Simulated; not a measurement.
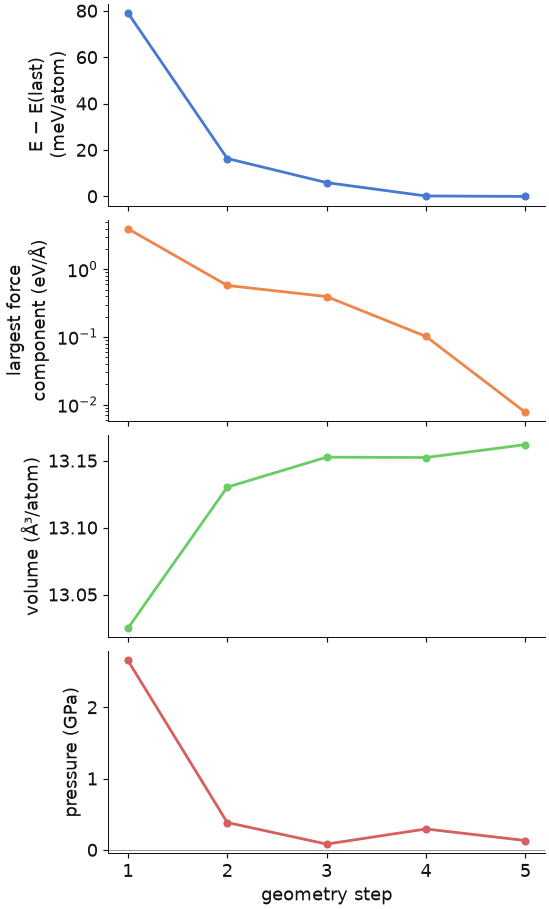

History of a geometry optimisation. The run: Ni3Sn (interface cell, 16 atoms in the cell), by DFT PBE, scalar-relativistic, plane waves, PAW; cutoff 420 eV, 10×10×3 k-mesh, Gaussian smearing of 0.1 eV. A closing SCF on a freshly chosen basis isn't drawn.

The optimisation met its thresholds at geometry 5, counting the start as the first. The energy fell by about 79 meV/atom from the first step to the last. The largest force component goes from about 4 eV/Å at the start to 8 × 10⁻³ eV/Å at the end. The volume grows from 13.02 to 13.16 Å³ per atom (+1.1 %), as the pressure goes from 2.7 GPa to 0.13 GPa.

The PBE cell relaxation behind this (16 atoms in its input) needed 5.5 min (wall time) on 4 threads of Arm Neoverse V2, with a peak memory of 2.2 GiB. The host was shared, and the program was a development build.
